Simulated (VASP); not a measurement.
```
CELL_PARAMETERS angstrom
4.38209 0.00000 0.00000
0.00000 4.38209 0.00000
0.00000 0.00000 4.38209
ATOMIC_POSITIONS crystal
K 0.00000 0.00000 0.00000
Cd 0.50000 0.50000 0.50000
F 0.00000 0.50000 0.50000
F 0.50000 0.00000 0.50000
F 0.50000 0.50000 0.00000
```

Space group Pm-3m; a cell that goes back to a database of computed crystals (as listed there, or changed since), not necessarily the ambient phase.

The calculation used Kohn-Sham DFT of a periodic cell, PBEsol, VASP PAW PBE potentials, recommended in VASP.

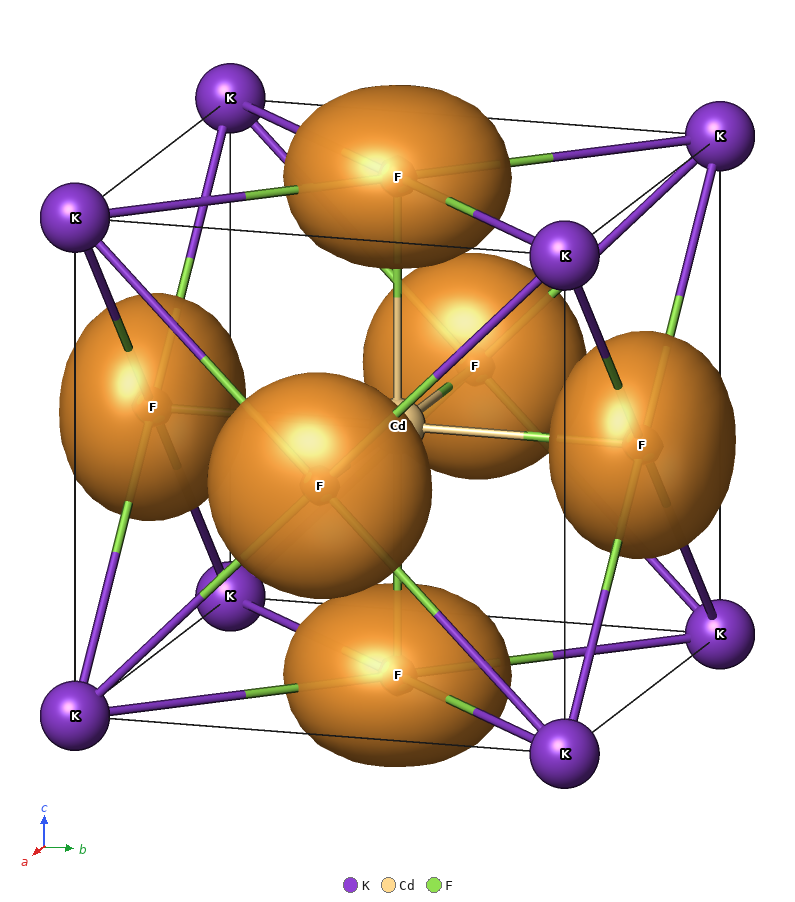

KCdF3. Isosurface of the electron localisation function at 0.6 (orange), seen slightly off an axis. Only the valence region is drawn (cores and ρ < 0.01 e/Å³ removed). Sticks mark near contacts.

In a PAW calculation such maps are meaningful between the atoms, not at the nuclei.

### Describe the localisation domains.

The ELF exceeds this value in three regions wrapped around F (the valence shell of each), counted in one cell of 5 atoms. Regions shared between cells count once.

Values along some short contacts:
Cd–F (2.19 Å): the ELF peaks at about 0.80 in the valence shell of F, 0.6 Å from its nucleus, and drops to about 0.10 between the two atoms; no shared electron pair shows on this line. K–F (3.10 Å): the ELF is about 0 at the midpoint (a largely ionic contact).

### Does the calculation make it a metal, or give it a gap?

It is gapped, with a Kohn–Sham gap of 2.9 eV at the computed k-points, an upper bound to the gap of this method.

Timing: the PBEsol single point behind this (5 atoms in its input) took 34 s of wall time on one MPI rank of Intel Xeon Platinum 8259CL (Skylake/Cascade Lake). The command was `mpirun -np 1 vasp_std > vasp.out`. The host was shared with other jobs.
